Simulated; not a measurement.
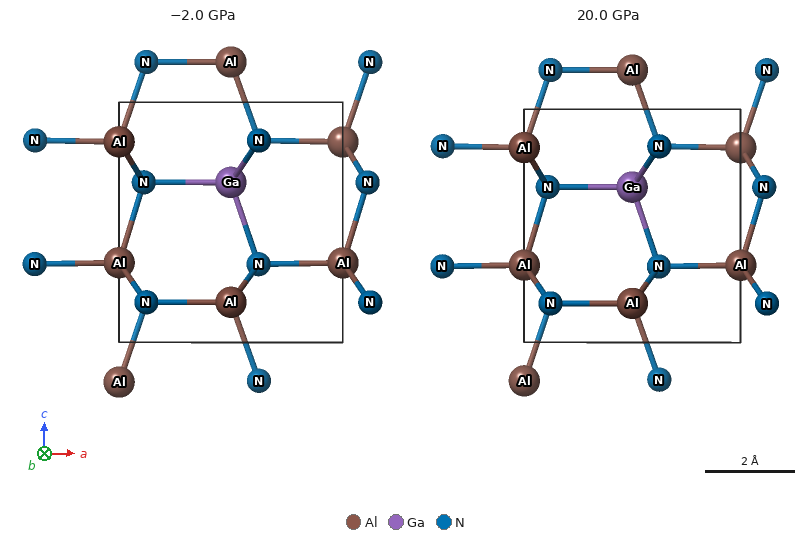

Crystalline Al₃GaN₄ (set up in Pm), relaxed (cell and atoms) at several target pressures. The picture shows the first and the last member. Style: ball-and-stick. Shown: the cell of the calculation, along the b axis.

Computed with an electronic-structure code: DFT r2SCAN, scalar-relativistic, plane waves, PAW. Set-up: plane-wave cutoff 500 eV; k-point mesh 6 × 8 × 4; occupations gaussian; smearing width 0.02 eV; no spin polarisation; cell and atoms relaxed; force threshold 0.008 eV/Å.

| pressure (GPa) | volume (Å³/atom) | a (Å) | b (Å) | c (Å) | band gap (eV) |
| --- | --- | --- | --- | --- | --- |
| −2.0 | 10.752 | 5.056 | 3.135 | 5.428 | 4.06 |
| 0.0 | 10.647 | 5.038 | 3.125 | 5.410 | 4.15 |
| 2.0 | 10.547 | 5.021 | 3.115 | 5.394 | 4.23 |
| 5.0 | ? | ? | ? | ? | ? |
| 10.0 | 10.187 | 4.959 | 3.081 | 5.334 | 4.52 |
| 20.0 | 9.809 | 4.891 | 3.045 | 5.270 | 4.84 |

**Fill in the missing row.**

Murnaghan's form V = V₀(1 + B′P/B₀)^(−1/B′), with V₀ = 10.647 Å³ from the row at zero pressure, fits the other rows with B₀ = 208 GPa and B′ = 3.80 (largest miss 0.000 Å³). At 5.0 GPa it gives 10.647 × (1 + 3.80 × 5.0/208)^(−1/3.80) = 10.405 Å³ per atom. The calculation gives 10.404 Å³/atom (a = 4.997 Å, b = 3.102 Å, c = 5.370 Å). The estimate is 0.001 Å³/atom too high. For the gap a parabola through the rows 0.0, 2.0, 10.0 gives 4.34 eV, and the calculation 4.34 eV (semilocal gaps, lower than measured ones as a rule). From the first member to the last: Ga–N 1.965 → 1.906 Å, Al–N 1.909 → 1.850 Å, Ga–N 1.951 → 1.893 Å.

The whole series:

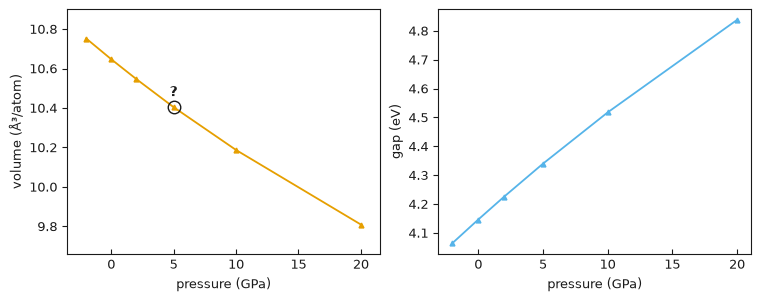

Run times: 6 of the runs behind this (inputs of 8 atoms) took 69 to 94 s of wall time each (median 85 s), on 2 threads of Intel Xeon at 2.7 GHz. Of these: r2SCAN cell relaxation, 77 s. Launch command: `dft run input.yaml --threads 2 --pin off --max-ram 5120MiB --backend cpu --events-out ev --progress --plain --runs-dir out`. The hosts were shared, so the times are rough. The program was a development build.
